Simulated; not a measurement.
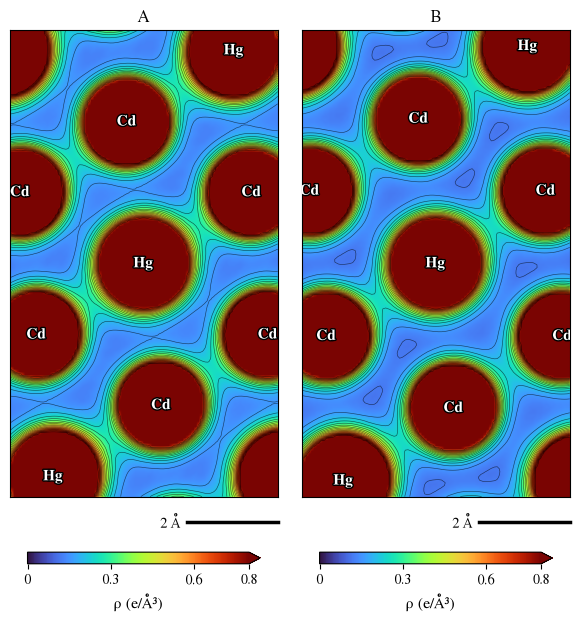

Cd$_{2}$Hg. The valence electron density of two cells that differ in size, on the (001) plane of each (indices in the axes of the calculation cell), at one length scale and on one colour scale; one has 22.6 and the other 24.0 Å³ an atom.

Level of theory: Kohn-Sham DFT of a periodic cell, PBE, built-in PAW.

The larger cell:

```
Hg Cd
1.0
    -2.03546    2.03546    4.34733
     2.03546   -2.03546    4.34733
     2.03546    2.03546   -4.34733
Hg Cd
1 2
Cartesian
  0.0000 0.0000 0.0000
  0.0000 0.0000 5.7888
  0.0000 0.0000 2.9058
```

The smaller cell: a = 5.112 Å, b = 5.112 Å, c = 5.112 Å, α = 134.04°, β = 134.04°, γ = 67.02°.

### Which is the denser cell? Describe the effect of the change.

Panel A is the smaller cell, by 6 % in volume. From the larger cell to the smaller, the shortest Cd–Hg contact goes from 2.91 to 2.85 Å, and the density at its midpoint from 0.25 to 0.28 e/Å³; Cd–Cd goes from 2.88 to 2.83 Å, and the density at its midpoint from 0.23 to 0.25 e/Å³; the pressure goes from 0.1 to 3.1 GPa.

Of two timed runs behind this (PBE single point; inputs of 3 atoms), the shorter took 6.2 s of wall time and the longer 7.1 s, on 2 threads of Arm Neoverse V1. The hosts were shared, so the times are rough. The program was a development build.
